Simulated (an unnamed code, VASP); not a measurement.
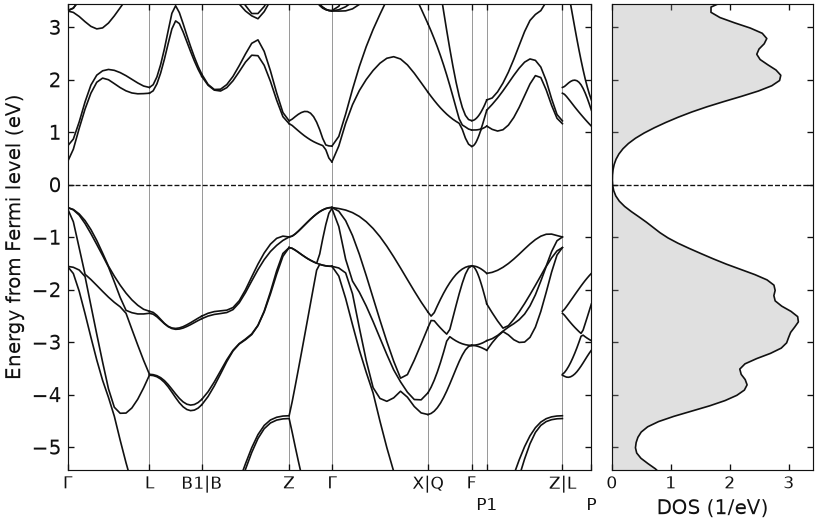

Band structure and density of states. Energies are counted from the Fermi level, put mid-gap where there is a gap. The DOS curve is built from the levels of the k mesh with Gaussians 0.55 eV wide, which also blur the band edges; ripples of that width can come from the mesh.

Which of these calculations gave it?
A. CsCl-type CuZn, space group Pm-3m (No. 221), 2 atoms in the cell (cubic a = 2.945 Å); PBEsol
B. CuO, space group Cc, 4 atoms in the primitive cell (a = 2.90 Å, b = 2.90 Å, c = 5.13 Å, α = 97.78°, β = 97.78°, γ = 72.32°); PBEsol+U
C. Ga$_{2}$AsP, space group R3m (No. 160), 4 atoms in the primitive cell (a = 3.960 Å, c = 19.402 Å (hexagonal axes)); PBEsol
D. hcp Pb, space group P6_3/mmc (No. 194), 2 atoms in the cell (a = 3.480 Å, c = 5.590 Å (hexagonal axes)); PBEsol

C. The material is gapped. The gap along this path is 0.87 eV and direct: both edges lie at Γ. Two bands meet at the valence-band top at Γ: it is doubly degenerate (spin aside). The next level lies only 0.02 eV lower. The top valence band spans 2.3 eV and the lowest conduction band 2.7 eV. A rhombohedral lattice: the path Γ–L–B1|B–Z–Γ–X|Q–F–P1–Z|L–P runs through the special points of its Brillouin zone.

Method: PBEsol, VASP PAW PBE potentials, release 64 (Ga_d, P, As), no spin polarisation, no spin-orbit coupling, 7×7×7 k mesh, 520 eV cutoff (VASP 6.6.1).

The PAW data sets were made with another functional. Spin-orbit coupling is left out, which matters for As. LDA, GGA and most meta-GGA functionals understate gaps. The cell was built from a pattern and not relaxed, so its bond lengths can be off. In reduced coordinates of the cell that was run, L is (0, −0.5, 0), B1 is (0.375, −0.312, 0.188), B is (0.312, −0.312, 0.5), Z is (0, 0, 0.5), X is (0.344, −0.344, 0), Q is (0.344, −0.312, 0.344), F is (0.5, 0, 0.5), P1 is (0.469, 0, 0.656) and P is (0, −0.469, 0.344).

Wall times: PBEsol band structure in the unnamed code (2 runs, 2 atoms), 6.2 to 11 s each on 1 to 2 threads. Between them, the runs used 1 to 2 threads of various AMD EPYC, Arm Neoverse and Intel Xeon processors. Each time covers all that its run computed. The hosts were shared, so the times are rough. One program was a development build of the unnamed code.
